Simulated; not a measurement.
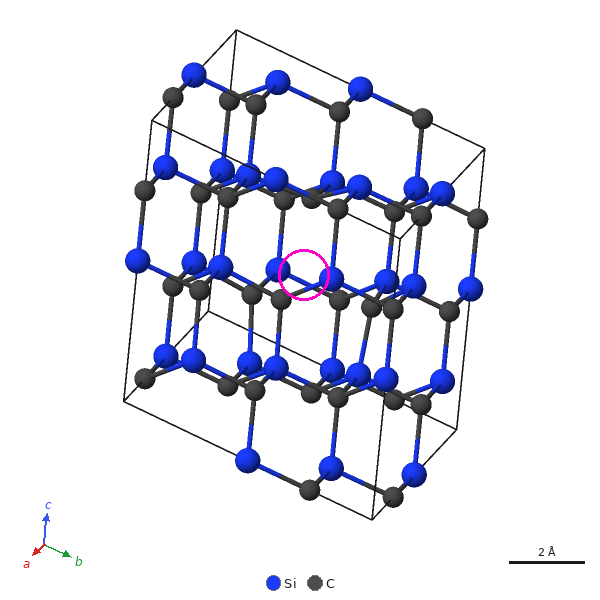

The image is a ball-and-stick drawing of a crystal, viewed slightly off an axis. Atoms at the boundary of the supercell (the box) are drawn once for each face, edge or corner they touch. The host is SiC, in a cell of 32 sites, and the cell is neutral. A ring marks the defect's site.

Question: Name the defect and give its surroundings.

Answer: A silicon vacancy. Around the empty site lie four C at about 2.0 to 2.1 Å.

Theory: DFT PBEsol, scalar-relativistic, plane waves, PAW. Numerical settings: plane waves to 420 eV, 2×2×2 k-mesh, Gaussian smearing of 0.02 eV, collinear spins.

Question: Is there a net moment in the defective cell?

Answer: Yes, a net moment of 2.0 μB per cell in this solution.

The atoms were relaxed in the host's cell with DFT PBEsol, scalar-relativistic, plane waves, PAW.

The PBEsol relaxation behind this (31 atoms in its input) took 18 s (wall time) on 8 threads of Intel Xeon Platinum 8581C (Emerald Rapids), with a peak memory of 1.5 GiB. The machine was shared, so the time is rough. The program was a development build.
